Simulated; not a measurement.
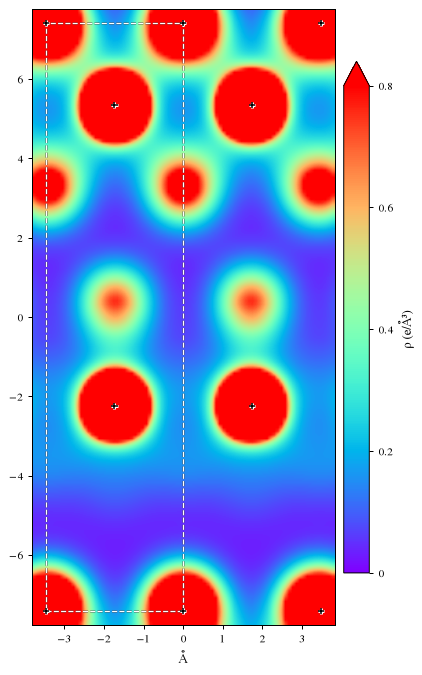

The valence electron density on a plane through atoms (crosses mark nuclei in the plane).

Level of theory: Kohn-Sham DFT of a periodic cell, LDA, built-in PAW.

Candidates:
A. Te2Mo, a = 6.33 Å, b = 3.47 Å, c = 13.86 Å, α = 90.00°, β = 93.92°, γ = 90.00°. Space group P2₁/m; not relaxed (largest force 0.4 eV/Å); computed pressure about −3 GPa in this cell.
B. SiNi2, a = 4.99 Å, b = 3.72 Å, c = 7.03 Å, α = 90.00°, β = 90.00°, γ = 90.00°. Space group Pnma; not relaxed (largest force 0.3 eV/Å); computed pressure about −11 GPa in this cell; the program warned that a starting moment wasn't kept; spin-polarised, but the moments vanished.

Which candidate gave the map?

Answer. Candidate A: Te2Mo on the (101̄) plane of the conventional cell, which holds Te and Mo. Te–Mo (2.70 Å): ρ at the midpoint is about 0.45 e/Å³.

Time and hardware: of two timed runs behind this (inputs of 12 atoms), the shorter took 58 s of wall time and the longer 83 s, on 4 threads of Arm Neoverse V2. For example: LDA band structure, 83 s. The hosts were shared, and the program was a development build.
